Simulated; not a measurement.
System: WO3.

The calculation's input:

```
crystal:
  lattice:
    - [5.3458205853, 0.0, 0.0]
    - [0.0, 5.3458205853, 0.0]
    - [0.0, 0.0, 3.9970923232]
  atoms:
    - { symbol: W, position: [0.5, 0.0, 0.9329306711] }
    - { symbol: W, position: [0.0, 0.5, 0.0670693289] }
    - { symbol: O, position: [0.25, 0.75, 0.0] }
    - { symbol: O, position: [0.75, 0.75, 0.0] }
    - { symbol: O, position: [0.75, 0.25, 0.0] }
    - { symbol: O, position: [0.25, 0.25, 0.0] }
    - { symbol: O, position: [0.5, 0.0, 0.4940744321] }
    - { symbol: O, position: [0.0, 0.5, 0.5059255679] }
basis:
  ecutwfc: 420
kpoints:
  mp_grid: { grid: [6, 6, 8] }
hamiltonian:
  xc: pbe
scf:
  occupations: { method: gaussian, width: 0.02 }
output:
  forces: true
  stress: true
  eigenvalues: true
  write_density: true
  write_potential: true
  elf: true
  volumetric_format: npy
relax:
  adjacent_minimum: "off"
  f_tol: 0.005
  max_steps: 80
  cell: { stress_tol: 0.05 }
```

Run with:

```sh
dft run input.yaml --threads 4 --pin off --max-ram 9216MiB --backend cpu --events-out ev --progress --plain --runs-dir out
```

Below, planes, directions and counts refer to the conventional cell (a = 5.34 Å, b = 5.34 Å, c = 4.01 Å, α = 90.00°, β = 90.00°, γ = 90.00°).

The fields are those of the run's last geometry, not of the input's.

Space group P4/nmm.

The calculation used DFT PBE, scalar-relativistic, plane waves, PAW.

Question: What will maps of the valence pseudo-density and electron localisation function show?

Answer: W–O (1.75 Å): ρ at the midpoint is about 1.7 e/Å³; the ELF peaks at about 0.75 in the valence shell of O, 0.5 Å from its nucleus, and drops to about 0.30 between the two atoms.

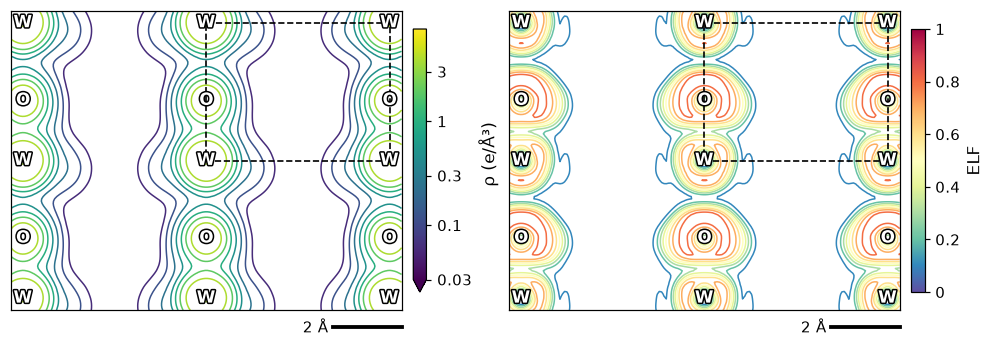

Computed valence pseudo-density and electron localisation function on the (100) plane of the conventional cell, in this order. 

A run of the PBE cell relaxation behind this (8 atoms in its input) took 39 s (wall time) on 4 threads of Arm Neoverse V1, with a peak memory of 0.53 GiB. The host was shared with other jobs. The program was a development build.
